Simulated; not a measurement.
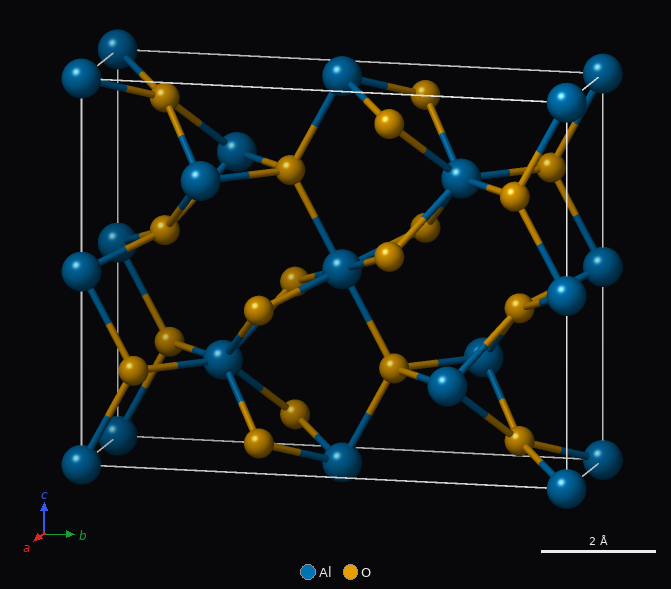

Shown here is a ball-and-stick view of the crystal, taken slightly off an axis. The parallelepiped is the conventional unit cell.

The composition is Al2O3.

Question: Which atoms are bonded to O?

Answer: Each O has four Al at about 1.9 to 2.0 Å.

Question: Which atoms are bonded to Al?

Answer: Six O at about 1.9 to 2.0 Å. Not all metal-metal contacts are counted.

Question: How far does the bonding extend?

Answer: The bonds build a three-dimensional framework.

The structure was taken from a structure listed in the Materials Project. Earlier steps of the study, as a rule a relaxation of our own, may have changed the cell and positions, so they can lie some per cent off the listed ones. An electronic-structure calculation with the program was run on it.

Time and hardware: the r2SCAN single point behind this (10 atoms in its input) took 4.8 s of wall time on 2 threads of AMD EPYC 9R45 (Zen 5), with a peak memory of 0.85 GiB. The host was shared, so the time is rough. The program was a development build.
